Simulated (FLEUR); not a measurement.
## A series of single points on In$_{2}$Au

System: In$_{2}$Au (Fm-3m, 3 atoms in the cell).
Method: Kohn-Sham DFT of a periodic cell, PBEsol, all-electron, no spin polarisation (FLEUR MaX-R8.1 (later development tree)).

The 7 runs differ only in the geometry, by an even scaling of the cell at fixed fractional positions. The structure derives from an entry of the Crystallography Open Database.

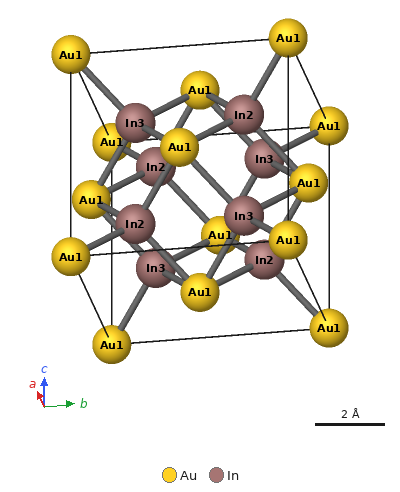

Figure 1. The structure of run 4 (ball-and-stick view of the cell 4 times as large as that of the calculation, set on its symmetry axes, seen at an oblique angle; atoms are numbered from 1 in the order of the input). An atom can appear more than once, as a periodic image.

### Input of run 4
```
<?xml version="1.0" encoding="UTF-8" standalone="no"?>
<fleurInput fleurInputVersion="0.39">
   <comment>
      In2Au                                                                                               
   </comment>
   <calculationSetup>
      <cutoffs Kmax="4.22" Gmax="13.1" GmaxXC="13.1" numbands="0"/>
      <scfLoop itmax="60" minDistance="0.00001" maxIterBroyd="15" imix="Anderson" alpha="0.05" precondParam="0.0" spinf="2.0" sdNocoIR="T"/>
      <coreElectrons ctail="T" frcor="F" kcrel="0" coretail_lmax="0"/>
      <xcFunctional name="PBEs" relativisticCorrections="F"/>
      <magnetism jspins="1"/>
      <soc l_soc="F" theta="0.0" phi="0.0" spav="F"/>
      <expertModes spex="0" secvar="F"/>
      <geometryOptimization l_f="T" forcealpha="1.0" forcemix="BFGS" epsdisp="0.0005" epsforce="0.0002"/>
      <ldaU l_linMix="F" mixParam="0.05" spinf="1.0"/>
   </calculationSetup>
   <cell>
      <bzIntegration valenceElectrons="61.0" mode="hist" fermiSmearingEnergy="0.00183747">
         <kPointListSelection listName="default-1"/>
         <!-- k-points included here -->
         <xi:include xmlns:xi="http://www.w3.org/2001/XInclude" href="kpts.xml"> </xi:include>
      </bzIntegration>
      <!-- symmetry operations included here -->
      <xi:include xmlns:xi="http://www.w3.org/2001/XInclude" href="sym.xml"> </xi:include>
      <bulkLattice scale="1.0">
         <bravaisMatrix>
            <row-1>    0.0000000000000000     6.1434996310745991     6.1434996310745991</row-1>
            <row-2>    6.1434996310745991     0.0000000000000000     6.1434996310745991</row-2>
            <row-3>    6.1434996310745991     6.1434996310745991     0.0000000000000000</row-3>
         </bravaisMatrix>
      </bulkLattice>
   </cell>
   <atomSpecies>
      <species name="Gold (Au)" element="Au" atomicNumber="79">
         <mtSphere radius="2.32" gridPoints="791" logIncrement="0.017"/>
         <atomicCutoffs lmax="10" lnonsphr="10"/>
         <electronConfig flipSpins="F">
            <coreConfig>(1s1/2) (2s1/2) (2p1/2) (2p3/2) (3s1/2) (3p1/2) (3p3/2) (4s1/2) (3d3/2) (3d5/2) (4p1/2) (4p3/2) (4d3/2) (4d5/2) (4f5/2) (4f7/2)</coreConfig>
            <valenceConfig>(5s1/2) (5p1/2) (5p3/2) (6s1/2) (5d3/2) (5d5/2)</valenceConfig>
            <stateOccupation state="(6s1/2)" spinUp="0.500000" spinDown="0.500000"/>
         </electronConfig>
         <energyParameters s="6" p="6" d="5" f="5"/>
         <lo type="SCLO" l="0" n="5" eDeriv="0"/>
         <lo type="SCLO" l="1" n="5" eDeriv="0"/>
         <lo type="SCLO" l="1" n="5" eDeriv="1"/>
         <lo type="SCLO" l="2" n="5" eDeriv="2"/>
         <lo type="SCLO" l="3" n="5" eDeriv="2"/>
      </species>
      <species name="Indium (In)" element="In" atomicNumber="49">
         <mtSphere radius="2.46" gridPoints="837" logIncrement="0.015"/>
         <atomicCutoffs lmax="10" lnonsphr="10"/>
         <electronConfig flipSpins="F">
            <coreConfig>(1s1/2) (2s1/2) (2p1/2) (2p3/2) (3s1/2) (3p1/2) (3p3/2) (3d3/2) (3d5/2)</coreConfig>
            <valenceConfig>(4s1/2) (4p1/2) (4p3/2) (5s1/2) (4d3/2) (4d5/2) (5p1/2) (5p3/2)</valenceConfig>
            <stateOccupation state="(5p1/2)" spinUp="0.166667" spinDown="0.166667"/>
            <stateOccupation state="(5p3/2)" spinUp="0.333333" spinDown="0.333333"/>
         </electronConfig>
         <energyParameters s="5" p="5" d="4" f="4"/>
         <lo type="SCLO" l="0" n="4" eDeriv="0"/>
         <lo type="SCLO" l="1" n="4" eDeriv="0"/>
         <lo type="SCLO" l="1" n="4" eDeriv="1"/>
         <lo type="SCLO" l="2" n="4" eDeriv="2"/>
         <lo type="SCLO" l="3" n="4" eDeriv="2"/>
      </species>
   </atomSpecies>
   <atomGroups>
      <atomGroup species="Gold (Au)">
         <relPos label="                   1">.0000000000 .0000000000 .0000000000</relPos>
         <force calculate="T" relaxXYZ="TTT"/>
      </atomGroup>
      <atomGroup species="Indium (In)">
         <relPos label="                   2">-1.000/4.000 -1.000/4.000 -1.000/4.000</relPos>
         <relPos label="                   3">1.000/4.000 1.000/4.000 1.000/4.000</relPos>
         <force calculate="T" relaxXYZ="TTT"/>
      </atomGroup>
   </atomGroups>
   <output dos="F" band="F" slice="F">
      <checks vchk="F" cdinf="F"/>
      <bandDOS minEnergy="-.5*Htr" maxEnergy="0.5*Htr" sigma="0.015" storeEVData="T"/>
      <vacuumDOS vacdos="F" integ="F" star="F" nstars="0" locx1="0.0" locy1="0.0" locx2="0.0" locy2="0.0" nstm="0" tworkf="0.0"/>
      <unfoldingBand unfoldBand="F" supercellX="1" supercellY="1" supercellZ="1"/>
      <plotting iplot="0" polar="F">
         <plot TwoD="T" vec1="  1.0  0.0  0.0" vec2="  0.0  1.0  0.0" vec3="  0.0  0.0  1.0" zero="  0.0  0.0  0.0" file="plot"/>
      </plotting>
      <chargeDensitySlicing numkpt="0" minEigenval="0.0" maxEigenval="0.0" nnne="0" pallst="F"/>
      <specialOutput eonly="F"/>
      <moessbauerParams electricFieldGradient="T" isomerShift="T" coreHyperfine="T" valenceHyperfine="T"/>
      <magneticCircularDichroism mcd="F" energyLo="-10.0" energyUp="0.0"/>
   </output>
  <!-- We include the file relax.xml here to enable relaxations (see documentation) -->
  <xi:include xmlns:xi="http://www.w3.org/2001/XInclude" href="relax.xml"> <xi:fallback/> </xi:include>
</fleurInput>
```

Command:
```bash
inpgen -f crystal.txt -profile fastHighL; mpirun -n 4 fleur_MPI -pe_per_kpt 1
```

Lattice vectors (Å) and fractional positions of run 4:
```
   0.000000    3.251000    3.251000
   3.251000    0.000000    3.251000
   3.251000    3.251000    0.000000
Au  0.000000  0.000000  0.000000
In  0.750000  0.750000  0.750000
In  0.250000  0.250000  0.250000
```

Run 5 has the same physical settings and fractional positions; its lattice vectors (Å) are:
```
   0.000000    3.272530    3.272530
   3.272530    0.000000    3.272530
   3.272530    3.272530    0.000000
```

### Results, with one run withheld

| run | volume per atom (Å³) | free energy per atom, from the lowest run given (meV) |
| --- | --- | --- |
| 1 | 21.532 | 36.15 |
| 2 | 21.990 | 19.35 |
| 3 | 22.448 | 8.01 |
| 4 | 22.907 | 1.58 |
| 5 | 23.365 | ? |
| 6 | 23.823 | 0.00 |
| 7 | 24.281 | 4.19 |

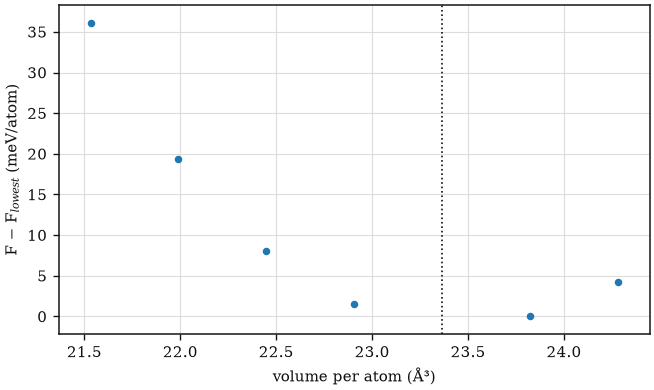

Figure 2. Free energy per atom of the runs given; the dotted line marks run 5.

Estimate the energy of run 5 from the others.

A cubic polynomial in V^(−2/3) (the Birch–Murnaghan form), fitted to the 6 runs given, misses them by at most 0.09 meV per atom. With x = V^(−2/3) − 0.12438 Å⁻², it reads F = 2.6672 + 3250.3 x + 7.2901e+05 x² + 7.322e+06 x³ (meV per atom). At run 5 it gives −0.99 meV per atom, and the run itself gives −0.91. The fit has its minimum at 23.447 Å³ per atom, where V d²F/dV² gives 61.4 GPa: the bulk modulus at this level, since symmetry fixes the shape and the positions.

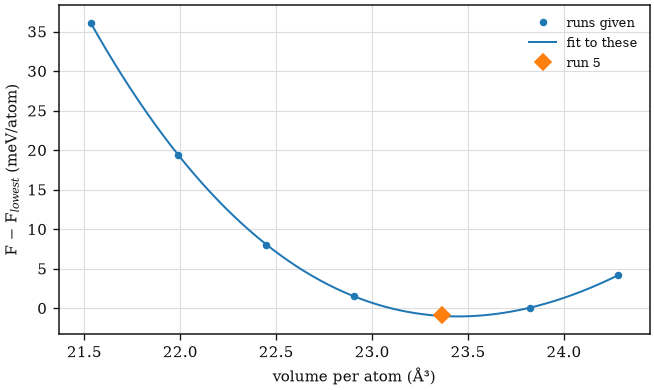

Figure 3. The fit and the withheld run.

### Output (run 5)
```
Welcome to FLEUR        (www.flapw.de)
      MaX-Release 8.1          (www.max-centre.eu)

 ========== k-point set info ==========
 Selected k-point list: default-1
 k-point list type: mesh
 7 x 7 x 7
 Number of k points: 20

 ------------Calculation Setup---------------------------
 Number of MPI-tasks      :            4
 Number of PE/node        :            4
 Number of OMP-threads    :            1
 Using exactly            1  PE per kpt
 Using exactly            1  PE per kpt
 Using exactly            1  PE per kpt
 Using exactly            1  PE per kpt
 k-points in parallel     :            4
 pe's per k-point         :            1
 No of k-point loops      :            5
 Eigenvalue solver        :       lapack
 Number of basis functions:          717
 Approximate size of matrices (H+S) per k-point:         0.008 GB
 --------------------------------------------------------

 Iteration:     1   Distance:      11.89003700 me/bohr^3

 Iteration:     2   Distance:      10.22736506 me/bohr^3

 Iteration:     3   Distance:       4.72275492 me/bohr^3

 Iteration:     4   Distance:       3.61868974 me/bohr^3

 Iteration:     5   Distance:       1.56200312 me/bohr^3

 Iteration:     6   Distance:       0.42142255 me/bohr^3

 Iteration:     7   Distance:       0.40680058 me/bohr^3

 Iteration:     8   Distance:       0.06839620 me/bohr^3

 Iteration:     9   Distance:       0.05648966 me/bohr^3

 Iteration:    10   Distance:       0.02536487 me/bohr^3

 Iteration:    11   Distance:       0.00213592 me/bohr^3

 Iteration:    12   Distance:       0.00193126 me/bohr^3

 Iteration:    13   Distance:       0.00036009 me/bohr^3

 Iteration:    14   Distance:       0.00024404 me/bohr^3

 Iteration:    15   Distance:       0.00004758 me/bohr^3

 Iteration:    16   Distance:       0.00004068 me/bohr^3

 Iteration:    17   Distance:       0.00002139 me/bohr^3

 Iteration:    18   Distance:       0.00000740 me/bohr^3

 ********************************************************************
 Run finished successfully
 Stop message:
   all done
 ********************************************************************
```

Notes: Spin–orbit coupling is left out, which matters for Au.

Wall times with 3 atoms in the input: PBEsol equation of state (6 runs), 27 to 36 s each; PBEsol single point, 53 s. They ran on 4 MPI ranks of Intel Xeon Platinum 8259CL (Skylake/Cascade Lake). This isn't a like-for-like benchmark. The hosts were shared with other jobs, which can slow a run.
